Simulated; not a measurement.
**TiS2: other elements on the same sites**

Aim: put other elements on the sites of TiS2 (S → Te), relax each crystal within the symmetry of the start, and see how size, gap and stability follow.

Method: DFT PBE+D3(BJ), scalar-relativistic, plane waves, PAW.

2 further runs of the same task are left out: 2 set aside as unsound or not needed.

## 1. The system as given

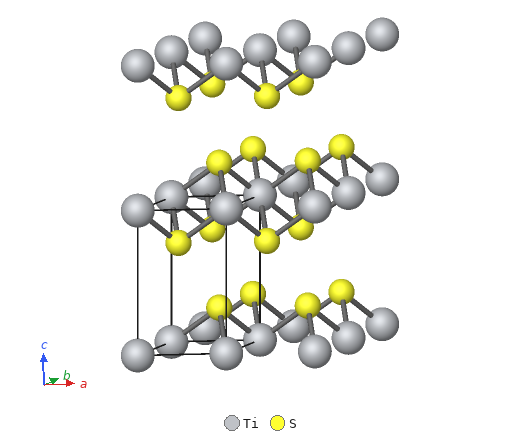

Start, viewed slightly off an axis; titanium light grey, sulfur yellow. 2×2×2 cells are drawn. Atoms on the faces are drawn again on the opposite ones.

Coordinates:

```xyz
3
Lattice="2.9046 -1.6803 0.1824 2.9046 1.6803 0.1824 -0.3460 0.0000 5.5101" Properties=species:S:1:pos:R:3 pbc="T T T"
Ti    0.0000    0.0000    0.0000
S     3.7833    0.0000    1.6682
S     1.6798    0.0000    4.2065
```

This cell was relaxed beforehand with the same method: volume 18.00 Å³/atom, gap on the mesh none (metal).

## 2. The substitution S → Te

The start of TiTe2: fractional positions of relaxed TiS2, cell scaled by 1.117, a guess from tabulated radii.

## 3. Probe: one point at the start (TiTe2)

input.yaml reads:

```yaml
crystal:
  lattice:
    - [3.244387072, -1.8768417465, 0.2036831661]
    - [3.244387072, 1.8768417465, 0.2036831661]
    - [-0.3864780473, 0.0, 6.1546970572]
  atoms:
    - { symbol: Ti, position: [0.0, 0.0, 0.0] }
    - { symbol: Te, position: [0.666671494, 0.666671494, 0.2586357109] }
    - { symbol: Te, position: [0.333328506, 0.333328506, 0.7413642891] }
basis:
  ecutwfc: 420
kpoints:
  mp_grid: { grid: [6, 6, 4] }
hamiltonian:
  xc: pbe
  dispersion: d3bj
scf:
  occupations: { method: gaussian, width: 0.1 }
output:
  forces: true
  stress: true
  eigenvalues: true
```

Log, shortened:

```text
Warning: 8 symmetry operations that the atoms keep within the bar at which the run's group was sought (crystal.symmetry.tolerance 1.0e-5, or twice it) were not taken beside the 4 unitary ones that the detection took (of a slab, those that keep its plane). If the more symmetric cell is [...]
Warning: RAYON_NUM_THREADS=1 ignored (pool sized by the plan → 1); use --threads N
[...]
Pseudopotentials: kind: paw
Pseudopotential: Ti, paw, valence charge 12, recommended cutoff 420 eV (normal), Ti.paw
Pseudopotential: Te, paw, valence charge 16, recommended cutoff 420 eV (normal), Te.paw
Functional definition: PBE
[...]
Crystal: 3 atoms, lattice volume = 75.250 Å³
Basis set: ecut = 420 eV, 1489 PW (Γ), exchange–correlation on 54×54×90 points (8 copies of the dense FFT grid, shifted against one another)
[...]
SCF iter   1: F=—  HF=-16463.072249 eV  |F-HF|=—  |Δ(HF+E_count)|=         —  Δρ=2.54e-3  dr2=5.17e-3  ethr=1.77e-3  ⟨swp⟩=5.4  Hψ=5499  notcnv=0
[...]
SCF iter   6: F=-16463.071754 eV  HF=-16463.071754 eV  |F-HF|=1.35e-9  |Δ(HF+E_count)|=   3.01e-8  Δρ=5.80e-6  dr2=2.97e-8  ethr=2.27e-10  ⟨swp⟩=7.2  Hψ=5371  notcnv=0
[...]
SCF converged after 6 iterations
Free energy (F): -16463.071754 eV
[...]
E sigma→0 (E₀):  -16463.068432 eV
Entropy (-TS):   -0.006644 eV (-2.215 meV/atom)
Fermi energy:    11.332657 eV
[...]
--- Forces (eV/Å), atoms counted from 1 ---
  atom   1  Ti     0.00000000     0.00000000     0.00000000
  atom   2  Te    -0.06642297    -0.00000000     1.05657225
  atom   3  Te     0.06642297     0.00000000    -1.05657225
[...]
--- Stress (GPa, compression-positive) ---
        2.158816       0.000000      -0.273126
        0.000000       2.141086      -0.000000
       -0.273126      -0.000000       6.488004
  P = ⅓ Tr σ = 3.5960 GPa (35.960 kbar)
--- Band table (eV; the first three rows and the last of 47) ---
[... band rows left out ...]
[...]
```

Wall time 5.5 s (1 thread of an Arm CPU, shared host); peak memory 0.38 GiB.

The probe gives pressure 3.6 GPa, largest force 1.06 eV/Å, gap on this mesh none (metal). With stress or forces this large, a rough relaxation on a coarse mesh goes ahead of the careful one.

[end of part 1 of 3]
